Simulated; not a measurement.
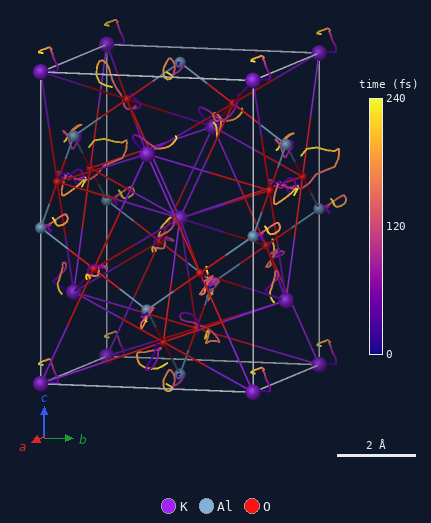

A Born-Oppenheimer molecular dynamics run of a 16-atom cell of KAlO₂ (set up in Fd-3m), 240 fs long. Lines trace each atom's path, coloured by time; spheres stand at the starting positions. Seen slightly off an axis in the simulation cell.

Method: DFT PBE, scalar-relativistic, plane waves, PAW. Run with plane-wave cutoff 420 eV; k-point mesh 2 × 2 × 2; Fermi-Dirac smearing 0.224 eV; volume 1.1 times that of the reference crystal; Langevin thermostat (NVT); set temperature 2600 K; time step 8 fs; friction 0.005 per fs.

Input
```yaml
crystal:
  lattice:
    - [-4.0428734582, 0.0, 4.0428734582]
    - [-4.0428734582, 0.0, -4.0428734582]
    - [0.0, -8.0857469164, 0.0]
  atoms:
    - { symbol: K, position: [0.5, 0.5, 0.5] }
    - { symbol: K, position: [0.0, 0.0, 0.0] }
    - { symbol: K, position: [0.5, 0.0, 0.25] }
    - { symbol: K, position: [0.0, 0.5, 0.75] }
    - { symbol: Al, position: [0.5, 0.0, 0.75] }
    - { symbol: Al, position: [0.0, 0.5, 0.25] }
    - { symbol: Al, position: [0.5, 0.5, 0.0] }
    - { symbol: Al, position: [0.0, 0.0, 0.5] }
    - { symbol: O, position: [0.5, 0.25, 0.875] }
    - { symbol: O, position: [0.0, 0.75, 0.375] }
    - { symbol: O, position: [0.25, 0.5, 0.125] }
    - { symbol: O, position: [0.75, 0.0, 0.625] }
    - { symbol: O, position: [0.75, 0.5, 0.125] }
    - { symbol: O, position: [0.25, 0.0, 0.625] }
    - { symbol: O, position: [0.5, 0.75, 0.875] }
    - { symbol: O, position: [0.0, 0.25, 0.375] }
basis:
  ecutwfc: 420
kpoints:
  mp_grid: { grid: [2, 2, 2], shift: [0.5, 0.5, 0.5] }
hamiltonian:
  xc: pbe
scf:
  occupations: { method: fermi_dirac, width: 0.2241 }
  lower_state_search: "off"
  convergence: { dr2_threshold: 1.0e-07 }
output:
  forces: true
  stress: true
md:
  timestep: 8.0
  n_steps: 30
  ensemble: nvt_langevin
  temperature: 2600.0
  initial_velocities: maxwell_boltzmann
  seed: 2092
  friction: 0.005
```

Launched with:
```bash
dft run input.yaml --threads 4 --pin off --max-ram 5120MiB --backend cpu --events-out ev --progress --plain --runs-dir out
```

Describe the motion.

In the second half of the run the atoms are, in the root-mean-square, this far from where they began (common drift taken out): K 0.76 Å, O 0.67 Å, Al 0.40 Å. Against the typical shortest distance between atoms in the first frame, about 1.8 Å these are large excursions, but over 240 fs one can't yet tell strong vibration from the start of diffusion. Over the second half the temperature averages 2434 K (spread ±508 K). The potential energy in the second half lies on average 337 meV per atom above the first frame. The mean pressure there is 0.5 GPa. The time step of 8 fs is long for the fastest vibrations here (lightest element oxygen).

Timing: the PBE dynamics run behind this (16 atoms in its input) took 2.2 min of wall time on 4 threads (processor not recorded). The program was a development build.
